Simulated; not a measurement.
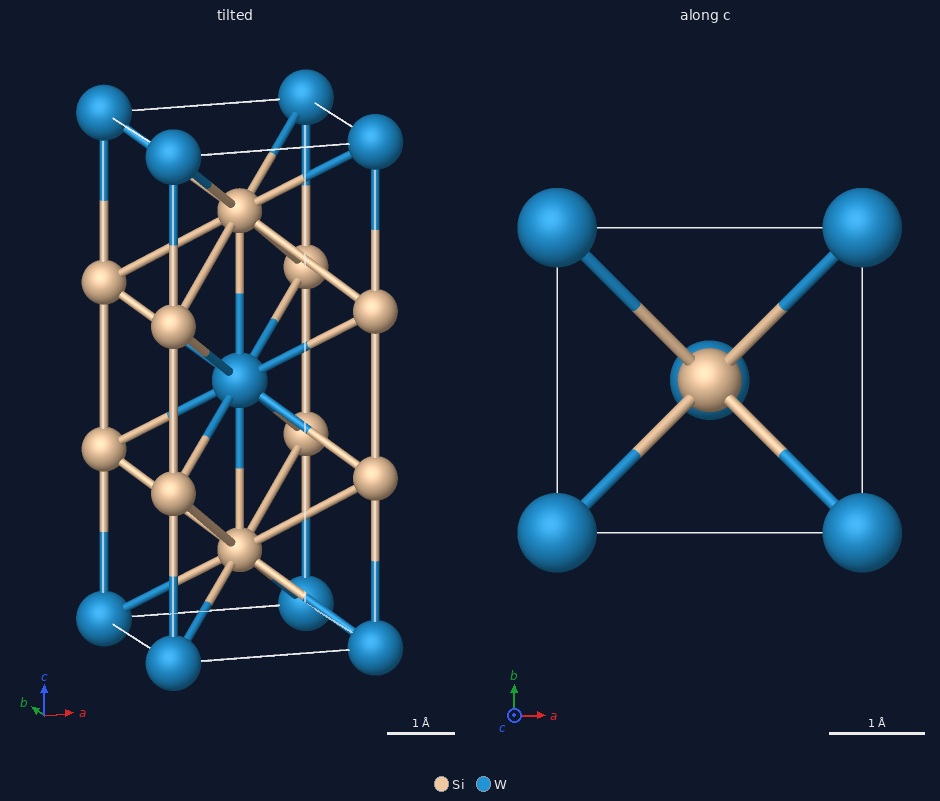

Shown here is a ball-and-stick view of the crystal, taken slightly off an axis and along the c axis. The frame is the conventional unit cell; atoms at its boundary are shown with their periodic copies.

What can be read from this drawing?

- Composition: Si2W.
- Space group I4/mmm (No. 139), lattice body-centred tetragonal.
- One cell contains 4 Si, 2 W, 6 atoms in all.
- Counting atoms within bonding range gives coordination numbers of Si 10 and W 10. Some metal-metal contacts may not be counted.

Provenance: a structure as deposited in the Crystallography Open Database. The geometry was optimised with the program, DFT r2SCAN, scalar-relativistic, plane waves, PAW.

The r2SCAN cell relaxation behind this (6 atoms in its input) took 4.7 min of wall time on 2 threads of Intel Xeon 6975P-C (Granite Rapids), with a peak memory of 1.1 GiB. The host was shared, and the program was a development build.
